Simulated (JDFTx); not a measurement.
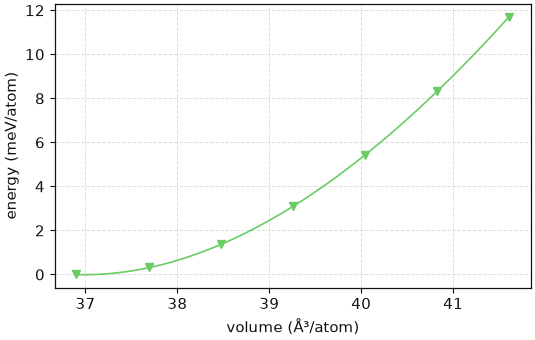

The plot gives the computed energy against volume.

How it was computed, with JDFTx 1.7.0 (patched build): plane-wave DFT, no spin polarisation; energies at scaled volumes of the given cell, shape and fractions fixed, counted from the fit's minimum, third-order Birch-Murnaghan fit. Level: PBE.

For which of these solids was it computed?
A. Na, Im-3m (No. 229)
B. Ti, P6_3/mmc (No. 194)
C. ZrSe₂, P-3m1 (No. 164)
D. MgSe, Fm-3m (No. 225)

Answer. A, Na: energy from 0.00 meV/atom to 11.70 meV/atom, V0 36.98 Å³/atom, B0 7.8 GPa. The others give: Ti, energy from 0.38 meV/atom to 29.01 meV/atom, V0 17.42 Å³/atom, B0 111 GPa; ZrSe₂, energy from 0.18 meV/atom to 49.57 meV/atom, V0 26.44 Å³/atom, B0 74.8 GPa; MgSe, energy from 0.19 meV/atom to 37.66 meV/atom, V0 20.91 Å³/atom, B0 60.8 GPa.

For MgSe, limits of the calculation: empty levels loose; forces may be off by hundredths of eV/Å.

For Na, limits of the calculation: the fit and the printed pressures may not fully agree, or the minimum may lie near the end of the range.

For Ti, limits of the calculation: forces may be off by hundredths of eV/Å; the atomic fractions, and in a volume scan the shape, are frozen while scaling, which makes layered, chain and framework solids too stiff.

For ZrSe₂, limits of the calculation: the atomic fractions, and in a volume scan the shape, are frozen while scaling, which makes layered, chain and framework solids too stiff.
